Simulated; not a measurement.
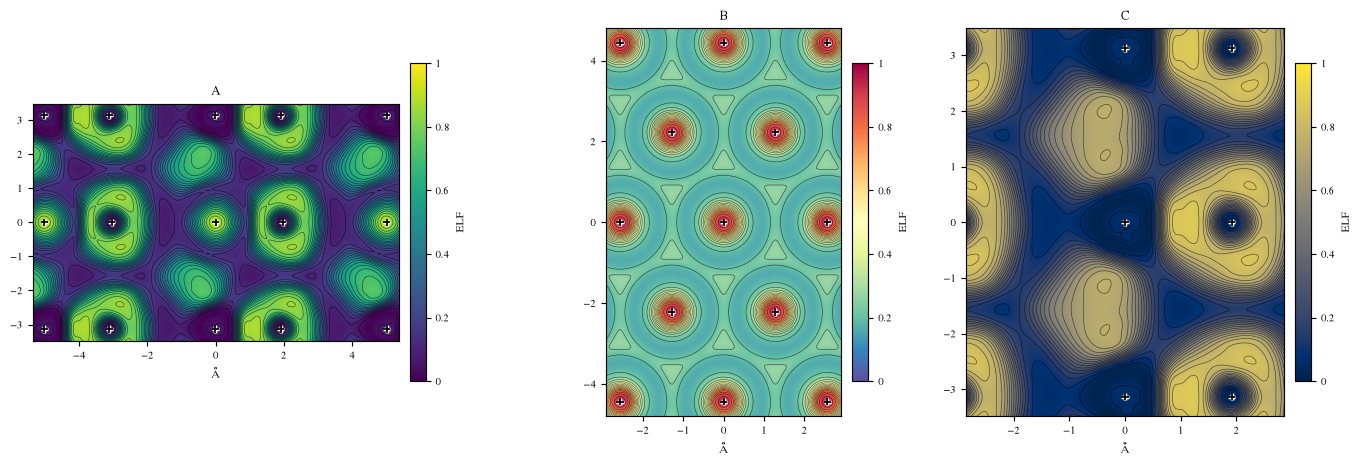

The electron localisation function of 3 systems, each on a plane through atoms (crosses mark nuclei in the plane).

The calculation used DFT PBE, scalar-relativistic, plane waves, PAW.

System 1: AlN, the (010) plane of the calculation cell. Space group P6₃mc; a cell that goes back to a database of computed crystals (as listed there, or changed since), not necessarily the ambient phase.

```cif
data_structure
_symmetry_space_group_name_H-M 'P 1'
_symmetry_Int_Tables_number 1
_cell_length_a 5.0180
_cell_length_b 6.2604
_cell_length_c 6.2604
_cell_angle_alpha 120.000
_cell_angle_beta 90.000
_cell_angle_gamma 90.000
_cell_volume 170.32
loop_
_atom_site_label
_atom_site_type_symbol
_atom_site_fract_x
_atom_site_fract_y
_atom_site_fract_z
_atom_site_occupancy
Al1 Al 0.49923 0.33333 0.16667 1
Al2 Al 0.49923 0.33333 0.66667 1
Al3 Al 0.49923 0.83333 0.16667 1
Al4 Al 0.49923 0.83333 0.66667 1
Al5 Al 0.99923 0.16667 0.33333 1
Al6 Al 0.99923 0.16667 0.83333 1
Al7 Al 0.99923 0.66667 0.33333 1
Al8 Al 0.99923 0.66667 0.83333 1
N1 N 0.88077 0.33333 0.16667 1
N2 N 0.88077 0.33333 0.66667 1
N3 N 0.88077 0.83333 0.16667 1
N4 N 0.88077 0.83333 0.66667 1
N5 N 0.38077 0.16667 0.33333 1
N6 N 0.38077 0.16667 0.83333 1
N7 N 0.38077 0.66667 0.33333 1
N8 N 0.38077 0.66667 0.83333 1
```

System 2: Al$_{7}$FeN$_{8}$ (cell with a defect), the (011̄) plane of the calculation cell. Spin-polarised.

System 3: Cu, the (111) plane of the conventional cell. Space group Fm-3m; a cell that goes back to a database of computed crystals (as listed there, or changed since), not necessarily the ambient phase; computed without spin polarisation.

```
CELL_PARAMETERS angstrom
3.62980 0.00000 0.00000
0.00000 3.62980 0.00000
0.00000 0.00000 3.62980
ATOMIC_POSITIONS crystal
Cu 0.00000 0.00000 0.00000
Cu 0.50000 0.50000 0.00000
Cu 0.50000 0.00000 0.50000
Cu 0.00000 0.50000 0.50000
```

Match each panel to its system.

Answer. Panel A is system 2, Al$_{7}$FeN$_{8}$: the plane holds Fe, Al and N. Al–N (1.91 Å): the ELF peaks at about 0.90 in the valence shell of N, 0.7 Å from its nucleus, and is about 0.85 at the midpoint. Panel B is system 3, Cu: the plane holds Cu. Cu–Cu (2.57 Å): the ELF is about 0.20 at the midpoint (no shared electron pair shows on this line). Panel C is system 1, AlN: the plane holds Al and N. Al–N (1.91 Å): the ELF peaks at about 0.90 in the valence shell of N, 0.7 Å from its nucleus, and is about 0.85 at the midpoint.

Wall-clock times: PBE single point (16 atoms), 1.4 s; PBE cell relaxation, 7.4 s; PBE relaxation (16 atoms), 11 s. They ran on 4 threads of Intel Xeon at 2.7 GHz. Launch command: `dft run input.yaml --threads 4 --pin off --max-ram 8192MiB --backend cpu --events-out ev --progress --plain --runs-dir out`. The times give a sense of scale, and aren't a controlled comparison. The hosts were shared, so the times are rough. The program was a development build.
